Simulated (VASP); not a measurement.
System: wurtzite AlN, space group P6_3mc, 4 atoms in the cell.

```
Al N
1.0
     3.10518    0.00000    0.00000
    -1.55259    2.68916    0.00000
     0.00000    0.00000    4.97512
Al N
2 2
Direct
  0.66667 0.33333 0.49920
  0.33333 0.66667 0.99920
  0.66667 0.33333 0.88080
  0.33333 0.66667 0.38080
```

Computed with VASP: r2SCAN, VASP PAW PBE potentials, release 64 (Al, N), no spin polarisation, no spin-orbit coupling, 9×9×5 k mesh, 520 eV cutoff, Gaussian smearing of 0.02 eV.

What will the band structure look like? The path is Γ–M–K–Γ–A–L–H–A|L–M|K–H.

An insulator. The gap along this path is 4.94 eV and direct: both edges lie at Γ. The top valence level at Γ is a single band, not degenerate (spin aside). The top valence band spans 2.4 eV and the lowest conduction band 3.2 eV. The direct gaps are 8.10 eV at K, 7.16 eV at M and 7.40 eV at L.

The PAW data sets were made with another functional. LDA, GGA and most meta-GGA functionals understate gaps. The cell was derived from a database entry in an earlier step, so it needn't be the measured one.

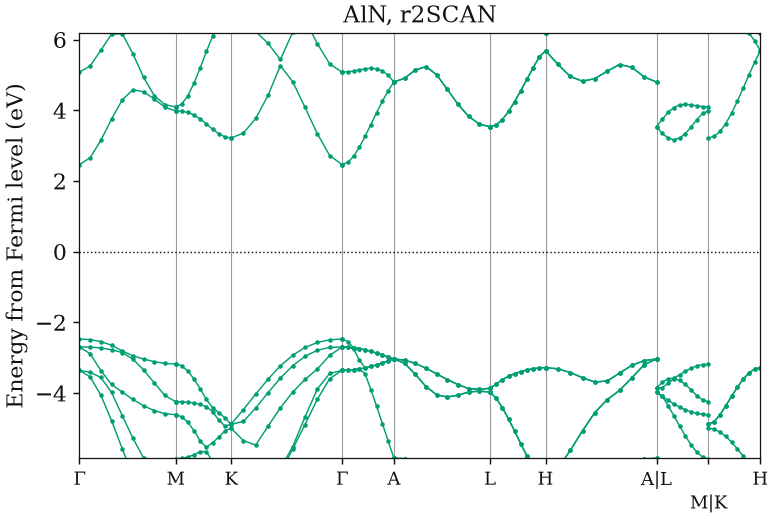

Band structure. Energies are counted from the Fermi level, put mid-gap where there is a gap.

Run time: the r2SCAN band structure behind this (4 atoms in its input) needed 1.8 min of wall time on one MPI rank of Intel Xeon Platinum 8488C (Sapphire Rapids). Launch command: `mpirun -np 1 vasp_std > vasp.out`. The host was shared, so the time is rough.
